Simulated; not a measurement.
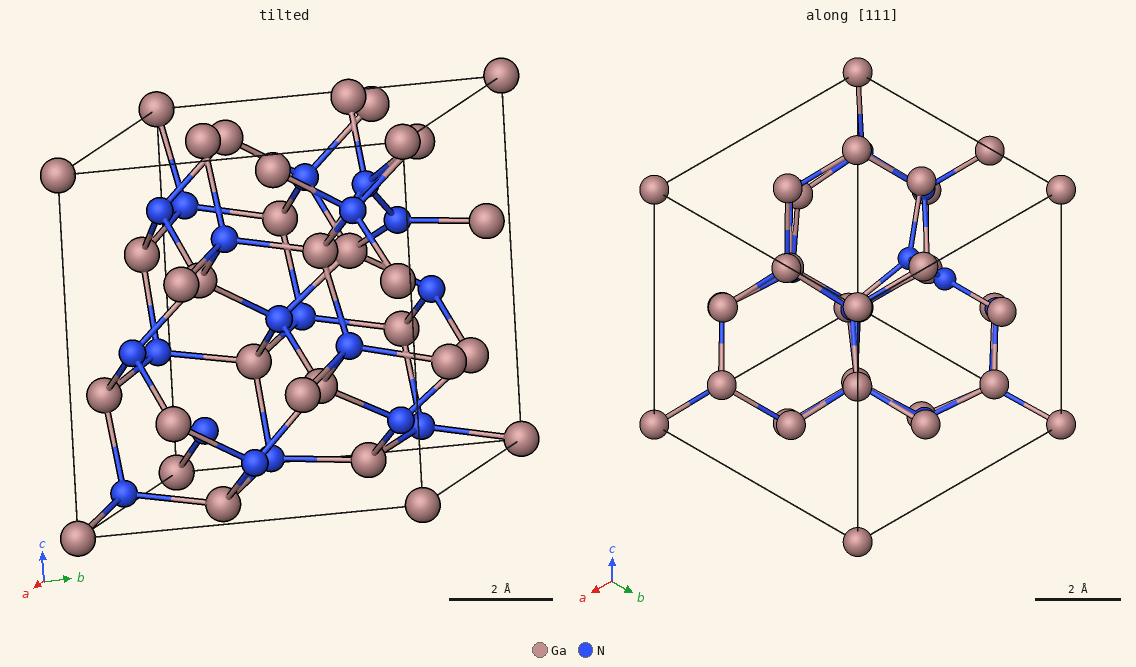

A ball-and-stick rendering, viewed slightly off an axis and along [111]. The outline marks the simulation cell. Cell: a = 7.653 Å, b = 7.653 Å, c = 7.653 Å, α = 78.22°, β = 78.22°, γ = 78.22°.

The formula is Ga18N19. Counting shared atoms by their share gives 18 Ga, 19 N, or 37 atoms. The bonds build a three-dimensional framework.

The cell started as a structure listed in the Materials Project, repeated into a supercell with a point defect put in. The atoms were relaxed in a fixed cell with DFT PBE, scalar-relativistic, plane waves, PAW.

Cost: the PBE relaxation behind this (37 atoms in its input) took 3.5 min on 4 threads of Arm Neoverse V2, with a peak memory of 2 GiB. The host was shared with other jobs. The program was a development build.
